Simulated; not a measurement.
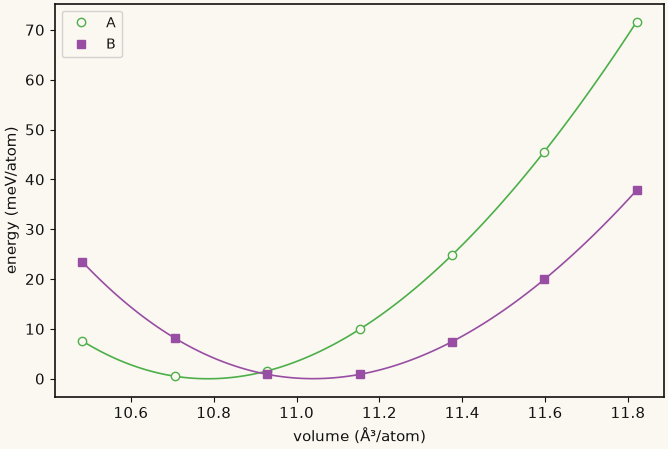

The figure compares two calculations of the energy against volume, each curve from its own zero. The first is for HfO₂, space group Fm-3m (No. 225).

The cell holds 3 atoms.

How it was computed, with an electronic-structure code: plane-wave DFT, no spin polarisation; energies at scaled volumes of the given cell, shape and fractions fixed, counted from the fit's minimum, third-order Birch-Murnaghan fit. Level: r2SCAN.

```csv
setting,value
k mesh,9×9×9
occupations,Fermi–Dirac
smearing width,0.05 eV
potentials,built-in PAW
wave cutoff,500 eV
density cutoff,2000 eV
```

In the second, the level changes from r2SCAN to PBE. The second calculation uses wave cutoff 420.0 eV.

Question: Which of A and B is the second calculation, and what did the change do?

Answer: B. The equilibrium volume rises from 10.79 to 11.04 Å³/atom (+2.3 %) and the bulk modulus falls from 271 to 245 GPa (−10 %).

V0 and the bulk modulus come from third-order Birch–Murnaghan fits.

Run times: 16 timed runs behind this (inputs of 3 atoms) took 1.4 to 30 s of wall time each (median 3.9 s), on 2 threads of Arm Neoverse N1. The hosts were shared with other jobs. The program was a development build.
